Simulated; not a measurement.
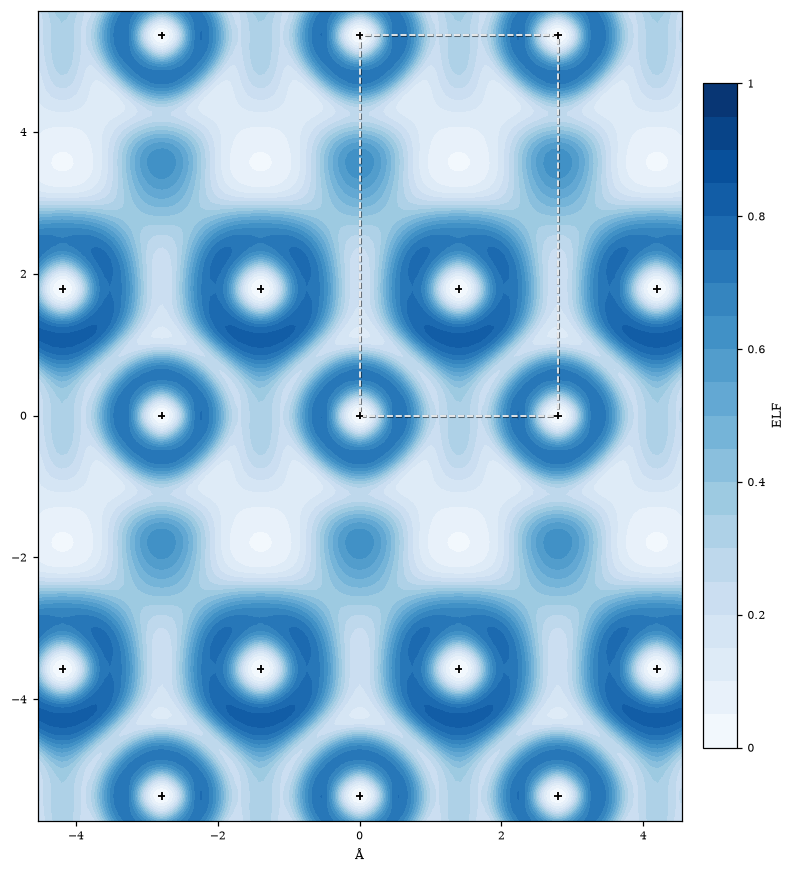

The ELF on a plane through atoms (crosses mark nuclei in the plane).

All numbers below come from an electronic-structure code, DFT PBE, scalar-relativistic, plane waves, PAW.

Candidates:
A. WC, a = 3.10 Å, b = 3.10 Å, c = 2.79 Å, α = 90.00°, β = 90.00°, γ = 120.00°. Space group P-6m2; a cell that goes back to a database of computed crystals (as listed there, or changed since), not necessarily the ambient phase; computed pressure about −26 GPa in this cell.
B. Si, a = 5.47 Å, b = 5.47 Å, c = 5.47 Å, α = 90.00°, β = 90.00°, γ = 90.00°. Space group Fd-3m; a cell that goes back to a database of computed crystals (as listed there, or changed since), not necessarily the ambient phase.
C. Al (cell with a defect), a = 7.00 Å, b = 7.00 Å, c = 7.00 Å, α = 109.47°, β = 109.47°, γ = 109.47°. Computed without spin polarisation.

Q: Which system is this?

A: Candidate A: WC on the (110) plane of the conventional cell, which holds W and C. W–C (2.27 Å): the ELF peaks at about 0.80 in the valence shell of C, 0.7 Å from its nucleus, and is about 0.30 at the midpoint. W–W (2.79 Å): the ELF is about 0.35 at the midpoint.

Wall-clock times: PBE cell relaxation (2 runs, 2 atoms), 0.86 to 2.9 s each on 4 to 8 threads; PBE relaxation (15 atoms), 4.1 s on 4 threads. They ran on Intel Xeon 6975P-C (Granite Rapids). The times give a sense of scale, and aren't a controlled comparison. The hosts were shared, and the program was a development build.
